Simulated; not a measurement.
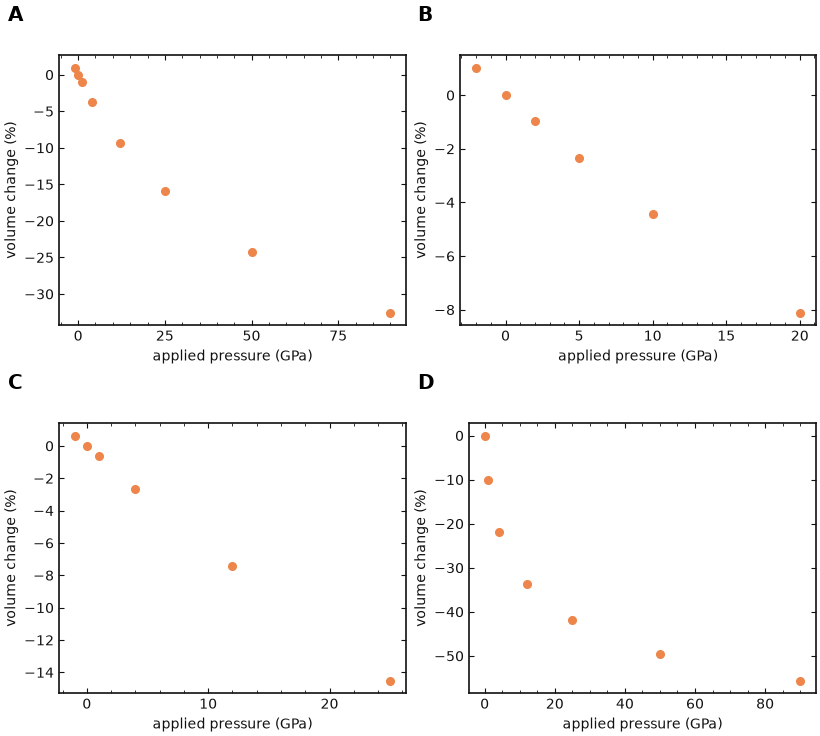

Each panel shows the volume change against applied pressure for one of these solids: F, C2/m (No. 12), 14.4 Å³/atom; SiO₂, P6_422 (No. 181), 13.6 Å³/atom; SnO₂, Pbcn (No. 60), 11.9 Å³/atom; YS, Fm-3m (No. 225), 21.1 Å³/atom.

Calculation: volume, enthalpy and cell of a crystal along a series of hydrostatic pressures at zero temperature, keeping its symmetry; changes are against the given cell; the k mesh follows the cell and the gap; plane waves with PAW datasets, Γ-centred k mesh; energies extrapolated to zero smearing. Level: r2SCAN, no spin polarisation.

Question: Which panel belongs to which solid?

Answer: A is YS (volume change from −32.59 % to 0.98 %); B is SnO₂ (volume change from −8.12 % to 1.03 %); C is SiO₂ (volume change from −14.53 % to 0.64 %); D is F (volume change from −55.68 % to 0.00 %).

For F, limits of the calculation: far from the equilibrium volume; lies under the reference phase in this functional.

For YS, limits of the calculation: far from the equilibrium volume; no spin polarisation, a magnetic state may lie lower; odd electron count without spin.

Run times: 27 timed runs behind this (inputs of 2 to 12 atoms) took 12 s to 3.5 min of wall time each (median 66 s), on 1 to 2 threads of various Arm Neoverse and Intel Xeon processors. The hosts were shared, and the program was a development build.
